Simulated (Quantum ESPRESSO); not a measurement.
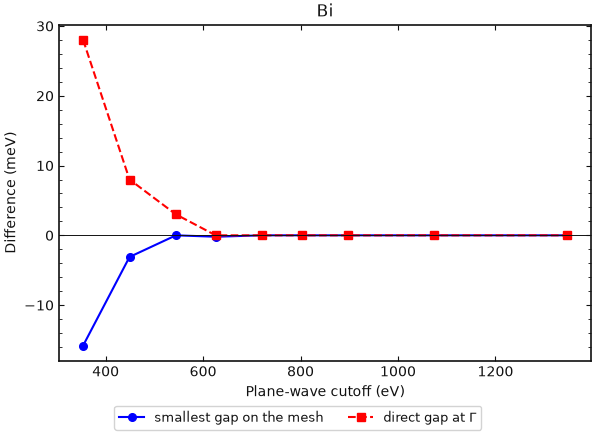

Gaps of Bi, space group P-1 (No. 2), 2 atoms in the cell, atoms moved at random, drawn with an rms of 0.02 Å (a = 4.73 Å, b = 4.73 Å, c = 4.73 Å, α = 57.30°, β = 57.30°, γ = 57.30°) as the plane-wave cutoff is raised, all else fixed. The plot shows differences from the last run. Method: PBE, PseudoDojo 0.4.1 SR PBE standard, no spin polarisation, no spin-orbit coupling, 5×5×5 k mesh, Methfessel-Paxton smearing of 0.1 eV (Quantum ESPRESSO).

> Which plane-wave cutoff is enough for 10 meV?

The smallest gap on the mesh starts −16 meV from the last run and stays within 10 meV of it from 449 eV on. The direct gap at Γ starts +28 meV from the last run and stays within 10 meV of it from 449 eV on.

```csv
plane-wave cutoff,smallest gap on the mesh (eV),direct gap at Γ (eV)
353.7 eV,0.264,3.720
449 eV,0.276,3.700
544.2 eV,0.279,3.695
625.9 eV,0.279,3.692
721.1 eV,0.279,3.692
802.7 eV,0.279,3.692
898 eV,0.279,3.692
1075 eV,0.279,3.692
1347 eV,0.279,3.692
```

The mesh shows a gap though the element is a metal. Spin-orbit coupling is left out, which matters for Bi.

Time and hardware: 9 timed runs behind this (PBE single point; inputs of 2 atoms) needed 20 s to 2.3 min of wall time each (median 65 s), on one thread of Arm Neoverse V2. Launch command: `OMP_NUM_THREADS=1 pw.x -in pw.in > pw.out`. The hosts were shared with other jobs, which can slow a run. The version of Quantum ESPRESSO was 7.5.
